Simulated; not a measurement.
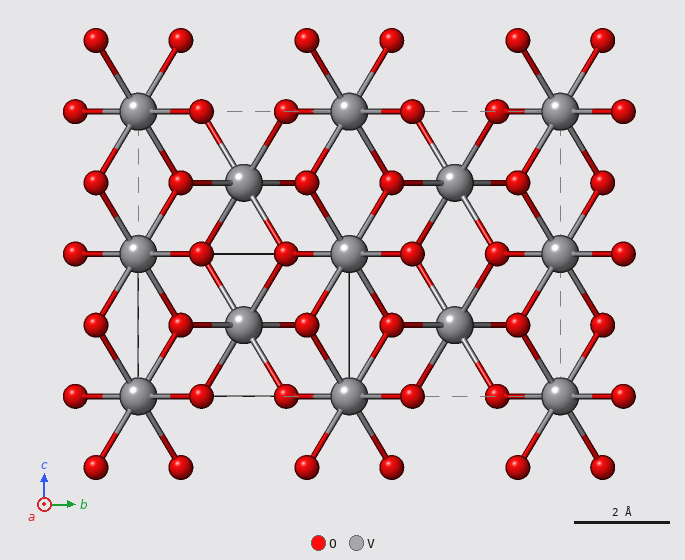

A ball-and-stick rendering, viewed along the a axis. One unit cell is drawn solid; the view covers 2×2×2 cells. Some atoms of the next cells are drawn as well.

Lattice: a = 4.483 Å, b = 4.483 Å, c = 3.025 Å, α = 90.00°, β = 90.00°, γ = 90.00°.

Bond cut-offs: O–V up to 2.39 Å (cut-off distances).

The composition is VO$_{2}$.

> What is the coordination of O?

Three V at about 1.9 to 2.0 Å.

> How many neighbours does V have, and of what kind?

Six O in a distorted octahedral arrangement at about 1.9 to 2.0 Å. Some metal-metal contacts may not be counted.

> Describe the connectivity.

The bonds build a three-dimensional framework.

> Name the symmetric structure of which this is a distorted version.

Strictly the space group is Pm (No. 6, within 0.01 Å). It is a distorted form of a primitive tetragonal structure, space group P4_2/mnm (No. 136) within 0.25 Å: rutile.

It goes back to a measured structure from the Crystallography Open Database. The cell was then strained or its atoms displaced on purpose. It was run through an electronic-structure code as a DFT input.

Timing: the PBE+U single point behind this (6 atoms in its input) took 12 s (wall time) on 4 threads of Arm Neoverse V2, with a peak memory of 0.57 GiB. The command was `dft run input.yaml --threads 4 --pin off --max-ram 7168MiB --backend cpu --events-out ev --progress --plain --runs-dir out`. The host was shared with other jobs. The program was a development build.
